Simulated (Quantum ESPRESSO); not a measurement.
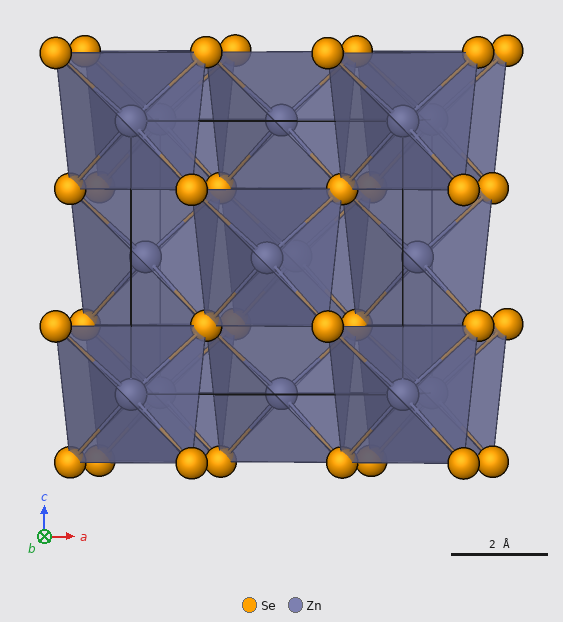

Fig. 1: The input geometry (polyhedral view of the cell 4 times as large as that of the calculation, set on its symmetry axes, seen at an oblique angle; polyhedra are completed across the faces of the cell).

**Single-point calculation, with input and output: ZnSe (part 1 of 2)**

System: ZnSe (F-43m, 2 atoms in the cell).
Method: Kohn-Sham DFT of a periodic cell, vdW-DF-cx0, SG15 PBE 1.2, no spin polarisation (Quantum ESPRESSO 7.5).

The structure derives from an entry of the Crystallography Open Database. The volume is scaled by 1.04.

## Input
```
&CONTROL
  calculation = 'scf'
  prefix = 'pwscf'
  outdir = './tmp'
  pseudo_dir = './pseudo'
  tprnfor = .true.
  tstress = .true.
  disk_io = 'nowf'
/
&SYSTEM
  ibrav = 0
  nat = 2
  ntyp = 2
  ecutwfc = 70
  nbnd = 17
  input_dft = 'vdw-df-cx0'
  occupations = 'fixed'
  nqx1 = 2
  nqx2 = 2
  nqx3 = 2
  ecutfock = 140
/
&ELECTRONS
  conv_thr = 1d-07
  electron_maxstep = 120
  mixing_beta = 0.5
  adaptive_thr = .true.
/
ATOMIC_SPECIES
Se    78.9710 Se_ONCV_PBE-1.2.upf
Zn    65.3800 Zn_ONCV_PBE-1.2.upf
CELL_PARAMETERS angstrom
   0.0000000000    2.8710911185    2.8710911185
   2.8710911185    0.0000000000    2.8710911185
   2.8710911185    2.8710911185    0.0000000000
ATOMIC_POSITIONS crystal
Se     0.7500000000    0.7500000000    0.7500000000
Zn     0.0000000000    0.0000000000    0.0000000000
K_POINTS automatic
4 4 4 0 0 0
```

Launch command:
```bash
OMP_NUM_THREADS=1 mpirun -n 2 pw.x -in pw.in > pw.out
```

## Log
```
This program is part of the open-source Quantum ESPRESSO suite
     for quantum simulation of materials; please cite
         "P. Giannozzi et al., J. Phys.:Condens. Matter 21 395502 (2009);
         "P. Giannozzi et al., J. Phys.:Condens. Matter 29 465901 (2017);
         "P. Giannozzi et al., J. Chem. Phys. 152 154105 (2020);
          URL
     in publications or presentations arising from this work. More details at

     IMPORTANT: XC functional enforced from input :
     Exchange-correlation= VDW-DF-CX0
                           (   6   4  29   0   1   0   0)
     EXX-fraction              =        0.25
     Any further DFT definition will be discarded
     Please, verify this is what you really want

     Message from routine setup:
     using ibrav=0 with symmetry is DISCOURAGED, use correct ibrav instead

     Subspace diagonalization in iterative solution of the eigenvalue problem:
     a serial algorithm will be used

     EXX: q-point mesh:     2    2    2
     EXX: setup a grid of 40 q-points centered on each k-point
     (k+q)-points:
   0.0000000   0.0000000   0.0000000         1    1
  -0.3535534  -0.3535534   0.3535534         3    1
  -0.3535534   0.3535534  -0.3535534         3    4
  -0.7071068   0.0000000   0.0000000         7    1
   0.3535534  -0.3535534  -0.3535534         3    3
   0.0000000  -0.7071068   0.0000000         7    5
   0.0000000   0.0000000  -0.7071068         7    9
   0.3535534   0.3535534   0.3535534         3    2
   0.1767767   0.1767767  -0.1767767         2    1
  -0.1767767  -0.1767767   0.1767767         2   -1
  -0.1767767   0.5303301  -0.5303301         5    4
   0.1767767  -0.5303301   0.5303301         5   -4
   0.5303301  -0.1767767  -0.5303301         5    5
  -0.5303301   0.1767767   0.5303301         5   -5
  -0.5303301  -0.5303301  -0.1767767         5  -11
   0.5303301   0.5303301   0.1767767         5   11
   0.3535534   0.0000000   0.0000000         4    1
   0.0000000  -0.3535534   0.3535534         6    1
   0.0000000   0.3535534  -0.3535534         6   -1
  -0.3535534   0.0000000   0.0000000         4   -1
   0.0000000   0.3535534   0.3535534         6    2
  -0.3535534  -0.0000000   0.7071068         8   -9
   0.3535534   0.0000000  -0.7071068         8    9
   0.0000000  -0.3535534  -0.3535534         6   -2
  -0.1767767  -0.5303301   0.5303301         5    1
   0.1767767  -0.1767767   0.1767767         2    4
   0.1767767   0.5303301  -0.5303301         5   -1
  -0.1767767   0.1767767  -0.1767767         2   -4
  -0.5303301  -0.1767767  -0.5303301         5   -8
   0.5303301  -0.5303301  -0.1767767         5   10
   0.5303301   0.1767767   0.5303301         5    8
  -0.5303301   0.5303301   0.1767767         5  -10
  -0.7071068   0.3535534  -0.0000000         8    1
   0.3535534   0.0000000   0.3535534         6   -6
  -0.3535534   0.0000000   0.3535534         6   -5
   0.0000000   0.3535534   0.0000000         4    5
  -0.3535534   0.0000000  -0.3535534         6    6
   0.7071068  -0.3535534   0.0000000         8   -1
   0.0000000  -0.3535534   0.0000000         4   -5
   0.3535534   0.0000000  -0.3535534         6    5

     --------------------
     sticks:   dense  smooth     PW     G-vecs:    dense   smooth      PW
     Min         573     573    156                12634    12634    1917
     Max         574     574    157                12635    12635    1922
     Sum        1147    1147    313                25269    25269    3839

     Using Slab Decomposition

     bravais-lattice index     =            0
     lattice parameter (alat)  =       7.6729  a.u.
     unit-cell volume          =     319.4240 (a.u.)^3
     number of atoms/cell      =            2
     number of atomic types    =            2
     number of electrons       =        26.00
     number of Kohn-Sham states=           17
     kinetic-energy cutoff     =      70.0000  Ry
     charge density cutoff     =     280.0000  Ry
     cutoff for Fock operator  =     140.0000  Ry
     scf convergence threshold =      1.0E-07
     mixing beta               =       0.5000
     number of iterations used =            8  plain     mixing
     Exchange-correlation= VDW-DF-CX0
                           (   6   4  29   0   1   0   0)
     EXX-fraction              =        0.25

     celldm(1)=   7.672923  celldm(2)=   0.000000  celldm(3)=   0.000000
     celldm(4)=   0.000000  celldm(5)=   0.000000  celldm(6)=   0.000000

     crystal axes: (cart. coord. in units of alat)
               a(1) = (   0.000000   0.707107   0.707107 )
               a(2) = (   0.707107   0.000000   0.707107 )
               a(3) = (   0.707107   0.707107   0.000000 )

     reciprocal axes: (cart. coord. in units 2 pi/alat)
               b(1) = ( -0.707107  0.707107  0.707107 )
               b(2) = (  0.707107 -0.707107  0.707107 )
               b(3) = (  0.707107  0.707107 -0.707107 )

     PseudoPot. # 1 for Se read from file:
     Se_ONCV_PBE-1.2.upf
     Pseudo is Norm-conserving, Zval =  6.0
     Generated using ONCVPSP code by D. R. Hamann
     Using radial grid of  602 points,  6 beta functions with:
                l(1) =   0
                l(2) =   0
                l(3) =   1
                l(4) =   1
                l(5) =   2
                l(6) =   2

     PseudoPot. # 2 for Zn read from file:
     Zn_ONCV_PBE-1.2.upf
     Pseudo is Norm-conserving, Zval = 20.0
     Generated using ONCVPSP code by D. R. Hamann
     Using radial grid of  602 points,  6 beta functions with:
                l(1) =   0
                l(2) =   0
                l(3) =   1
                l(4) =   1
                l(5) =   2
                l(6) =   2

     atomic species   valence    mass     pseudopotential
     Se                6.00    78.97100     Se( 1.00)
     Zn               20.00    65.38000     Zn( 1.00)

     24 Sym. Ops. (no inversion) found

   Cartesian axes

     site n.     atom                  positions (alat units)
         1        Se     tau(   1) = (   1.0606602   1.0606602   1.0606602  )
         2        Zn     tau(   2) = (   0.0000000   0.0000000   0.0000000  )

     number of k points=     8
                       cart. coord. in units 2pi/alat
        k(    1) = (   0.0000000   0.0000000   0.0000000), wk =   0.0312500
        k(    2) = (   0.1767767   0.1767767  -0.1767767), wk =   0.2500000
        k(    3) = (  -0.3535534  -0.3535534   0.3535534), wk =   0.1250000
        k(    4) = (   0.3535534   0.0000000   0.0000000), wk =   0.1875000
        k(    5) = (  -0.1767767  -0.5303301   0.5303301), wk =   0.7500000
        k(    6) = (   0.0000000  -0.3535534   0.3535534), wk =   0.3750000
        k(    7) = (  -0.7071068   0.0000000   0.0000000), wk =   0.0937500
        k(    8) = (  -0.7071068   0.3535534   0.0000000), wk =   0.1875000

     Dense  grid:    25269 G-vectors     FFT dimensions: (  45,  45,  45)

     EXX: ACE will be initialized later

     Initial potential from superposition of free atoms

     starting charge      25.9594, renormalised to      26.0000

     %%%%%%%%%%%%%%%%%%%%%%%%%%%%%%%%%%%%%%%%%%%%%%%%%%%%%%%%%%%%%%%%%%%%%%%%
     %                                                                      %
     % You are using vdW-DF, which was implemented by the Thonhauser group. %
     % Please cite the following two papers that made this development      %
     % possible and the two reviews that describe the various versions:     %
     %                                                                      %
     %   T. Thonhauser et al., PRL 115, 136402 (2015).                      %
     %   T. Thonhauser et al., PRB 76, 125112 (2007).                       %
     %   K. Berland et al., Rep. Prog. Phys. 78, 066501 (2015).             %
     %   D.C. Langreth et al., J. Phys.: Condens. Matter 21, 084203 (2009). %
     %                                                                      %
     % If you are calculating stress with vdW-DF, please also cite:         %
     %                                                                      %
     %   R. Sabatini et al., J. Phys.: Condens. Matter 24, 424209 (2012).   %
     %                                                                      %
     %%%%%%%%%%%%%%%%%%%%%%%%%%%%%%%%%%%%%%%%%%%%%%%%%%%%%%%%%%%%%%%%%%%%%%%%

     %%%%%%%%%%%%%%%%%%%%%%%%%%%%%%%%%%%%%%%%%%%%%%%%%%%%%%%%%%%%%%%%%%%%%%%%
     %                                                                      %
     %  vdW-DF NEWS:                                                        %
     %                                                                      %
     %  * vdW-DF3 is now available. DOI: 10.1021/acs.jctc.0c00471           %
     %    use with input_dft = 'vdW-DF3-opt1' or 'vdW-DF3-opt2'             %
     %                                                                      %
     %  * Unscreened and range-separated hybrid vdW-DF-cx functionals       %
     %    DOI: 10.1063/1.4986522 and 10.1088/1361-648X/ac2ad2               %
     %    use with input_dft = 'vdW-DF-cx0'    and 'vdW-DF-ahcx'            %
     %  * Unscreened and range-separated hybrid vdW-DF2-b86r functionals    %
     %    DOI: 10.1063/1.4986522 and DOI: 10.1103/PhysRevX.12.041003        %
     %    use with input_dft = 'vdW-DF2-br0' and 'vdW-DF2-ahbr'             %
     %                                                                      %
     %%%%%%%%%%%%%%%%%%%%%%%%%%%%%%%%%%%%%%%%%%%%%%%%%%%%%%%%%%%%%%%%%%%%%%%%

     Starting wfcs are random

     Self-consistent Calculation

     iteration #  1     ecut=    70.00 Ry     beta= 0.50
     Davidson diagonalization with overlap
     ethr =  1.00E-02,  avg # of iterations = 12.0

     Threshold (ethr) on eigenvalues was too large:
     Diagonalizing with lowered threshold

     Davidson diagonalization with overlap
     ethr =  4.22E-04,  avg # of iterations =  1.2

     total energy              =    -419.09583821 Ry
     estimated scf accuracy    <       0.10623586 Ry

     iteration #  2     ecut=    70.00 Ry     beta= 0.50
     Davidson diagonalization with overlap
     ethr =  4.09E-04,  avg # of iterations =  2.0

     total energy              =    -419.12876392 Ry
     estimated scf accuracy    <       0.01247025 Ry

     iteration #  3     ecut=    70.00 Ry     beta= 0.50
     Davidson diagonalization with overlap
     ethr =  4.80E-05,  avg # of iterations =  1.9

     total energy              =    -419.13009802 Ry
     estimated scf accuracy    <       0.00130805 Ry

     iteration #  4     ecut=    70.00 Ry     beta= 0.50
     Davidson diagonalization with overlap
     ethr =  5.03E-06,  avg # of iterations =  2.5

     End of self-consistent calculation

          k = 0.0000 0.0000 0.0000 (  3143 PWs)   bands (ev):

  -118.4957 -72.7017 -72.7017 -72.7017  -6.5730   0.1285   0.1285   0.1285
     0.4704   0.4704   6.4880   6.4880   6.4880   7.4761  12.1970  12.1970
    12.1970

          k = 0.1768 0.1768-0.1768 (  3167 PWs)   bands (ev):

  -118.4957 -72.7018 -72.7017 -72.7017  -6.2346   0.1760   0.1760   0.1881
     0.4707   0.4707   3.4932   6.0346   6.0346   9.0095  12.8048  12.8048
    12.8415

          k =-0.3536-0.3536 0.3536 (  3178 PWs)   bands (ev):

  -118.4957 -72.7018 -72.7018 -72.7018  -5.8386   0.2104   0.2104   0.4881
     0.4881   0.6151   1.4334   5.6614   5.6614   8.8373  12.7663  12.7663
    14.8089

          k = 0.3536 0.0000 0.0000 (  3178 PWs)   bands (ev):

  -118.4957 -72.7018 -72.7018 -72.7018  -6.1210   0.1198   0.2325   0.2325
     0.4466   0.4931   3.6278   5.2978   5.2978  10.2144  10.3974  14.3225
    14.3226

          k =-0.1768-0.5303 0.5303 (  3168 PWs)   bands (ev):

  -118.4957 -72.7018 -72.7018 -72.7018  -5.7220   0.2081   0.2872   0.3783
     0.4962   0.6007   2.0134   4.1427   4.9720  10.1060  11.8911  13.8532
    14.6376

          k = 0.0000-0.3536 0.3536 (  3150 PWs)   bands (ev):

  -118.4956 -72.7018 -72.7018 -72.7018  -5.8558   0.2217   0.2381   0.3677
     0.4598   0.5175   2.4385   4.0557   5.6216  10.4133  12.7029  13.1140
    13.6464

          k =-0.7071 0.0000 0.0000 (  3138 PWs)   bands (ev):

  -118.4956 -72.7018 -72.7018 -72.7018  -5.5899   0.1608   0.3651   0.3651
     0.5157   0.6313   1.8598   4.4032   4.4032   9.4126   9.8426  16.8415
    17.3644

          k =-0.7071 0.3536 0.0000 (  3156 PWs)   bands (ev):

  -118.4956 -72.7018 -72.7018 -72.7018  -5.5853   0.2406   0.3209   0.4415
     0.4439   0.7426   1.9298   3.8439   3.9487  11.7815  11.8555  13.2329
    14.0987

     highest occupied, lowest unoccupied level (ev):     6.4880    7.4761

!    total energy              =    -419.13013760 Ry
     estimated scf accuracy    <       0.00033650 Ry

     convergence has been achieved in   4 iterations

     Using ACE for calculation of exact exchange

     EXX grid:     8873 G-vectors     FFT dimensions: (  30,  30,  30)
     ACE projected onto    17 (nbndproj) and applied to    17 (nbnd) bands

     EXX: now go back to refine exchange calculation

     Self-consistent Calculation

     iteration #  1     ecut=    70.00 Ry     beta= 0.50
     Davidson diagonalization with overlap
     ethr =  5.03E-06,  avg # of iterations =  3.4

     total energy              =    -419.35988859 Ry
     estimated scf accuracy    <       0.00335821 Ry

     iteration #  2     ecut=    70.00 Ry     beta= 0.50
     Davidson diagonalization with overlap
     ethr =  1.29E-05,  avg # of iterations =  2.0

     End of self-consistent calculation

          k = 0.0000 0.0000 0.0000 (  3143 PWs)   bands (ev):

  -126.0714 -78.4995 -78.4995 -78.4994  -8.7968  -2.5920  -2.5920  -2.5920
    -2.2796  -2.2795   5.2878   5.2878   5.2878   8.3368  13.0910  13.0910
    13.0910
```

Run time: the vdW-DF-cx0 single point behind this (2 atoms in its input) took 81 s (wall time) on 2 MPI ranks of Arm Neoverse V1. The host was shared with other jobs.
